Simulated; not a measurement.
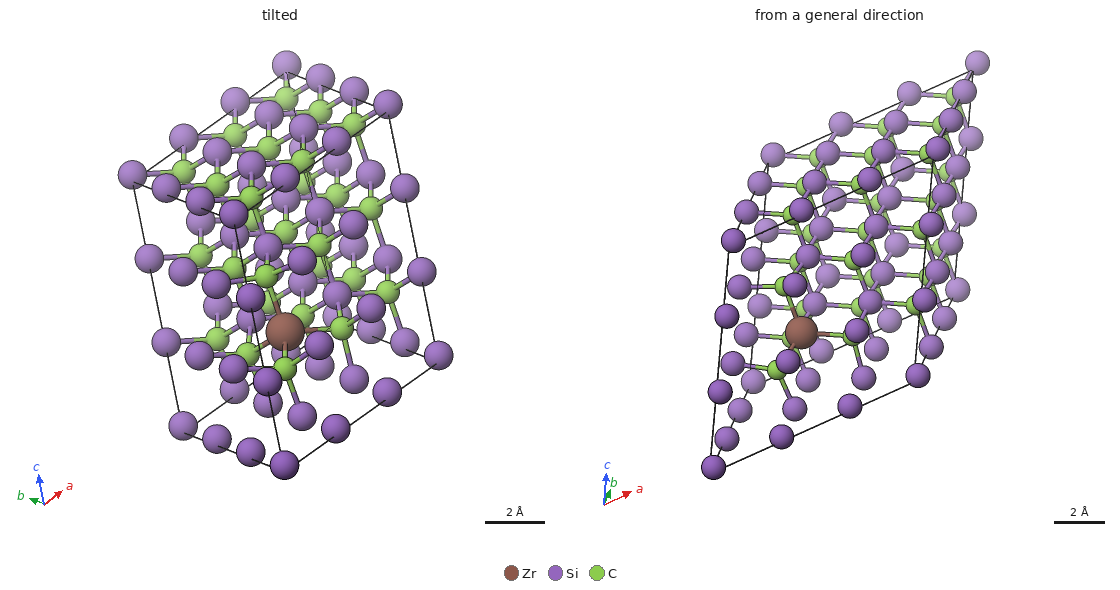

View slightly off an axis and from a general direction, drawn as a ball-and-stick model. Lines trace the edges of the supercell. The host is SiC, in a cell of 54 sites, and the cell is neutral.

### Spot the defect.

Zirconium on a silicon site (a substitutional impurity). It is bonded to four C in a tetrahedral arrangement at about 2.1 Å.

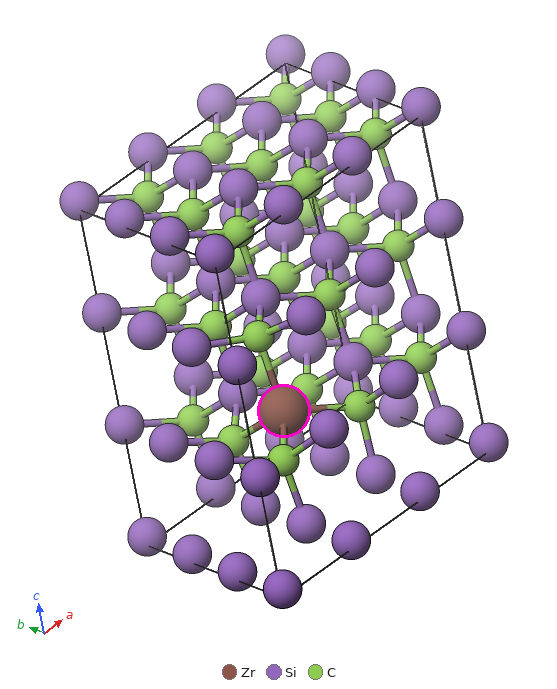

The same cell with a ring at the defect's site.

The atoms were relaxed in the host's cell with DFT PBE, scalar-relativistic, plane waves, PAW.

Run time: the PBE relaxation behind this (54 atoms in its input) took 18 s of wall time on 8 threads of Arm Neoverse V2, with a peak memory of 1.8 GiB. The machine was shared, so the time is rough. The program was a development build.
